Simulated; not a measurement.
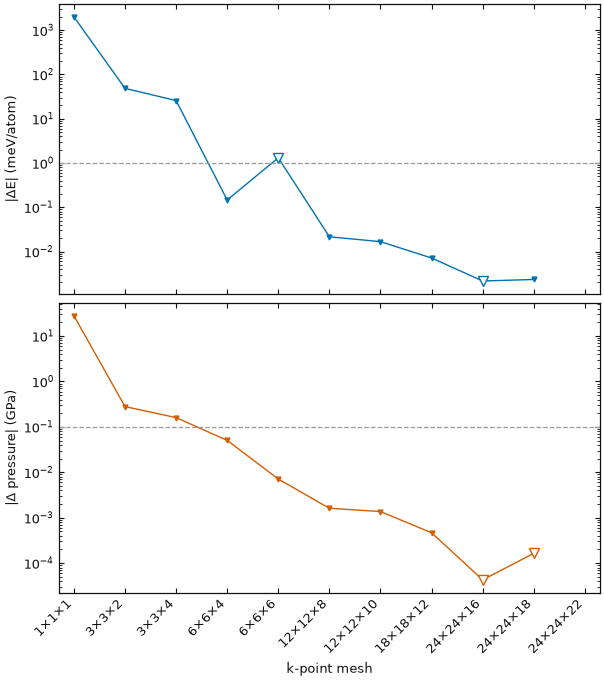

Convergence test: the k-point mesh is varied and all else is held.
The run: TiO (P-6m2, 2 atoms in the cell; far from its equilibrium volume), by DFT PBEsol, scalar-relativistic, plane waves, PAW; cutoff 420 eV, Gaussian smearing of 0.1 eV.
ΔE is the free energy less its value at the densest setting, 24×24×22.
Dashed lines or grey bands mark the tolerance: 1 meV/atom and 0.1 GPa.
On logarithmic panels, open markers lie below the reference value and filled ones above.

**What is enough for the free energy to 1 meV/atom?**

The free energy is within 1 meV/atom of the densest setting's value from 12×12×8 on. The agreement at 6×6×4 is by chance. It is off by 2000 meV/atom at 1×1×1, 26 meV/atom at 3×3×4 and 1.3 meV/atom at 6×6×6. The system is metallic at this level.

**And the pressure, to 0.1 GPa?**

The pressure is within 0.1 GPa of the densest setting's value from 6×6×4 on. It is off by 28 GPa at 1×1×1, 0.28 GPa at 3×3×2 and 0.16 GPa at 3×3×4.

Timing: 11 timed runs behind this (PBEsol single point; inputs of 2 atoms) needed 0.52 to 19 s of wall time each (median 2.7 s), on one thread of Intel Xeon Platinum 8375C (Ice Lake). The hosts were shared with other jobs. The program was a development build.
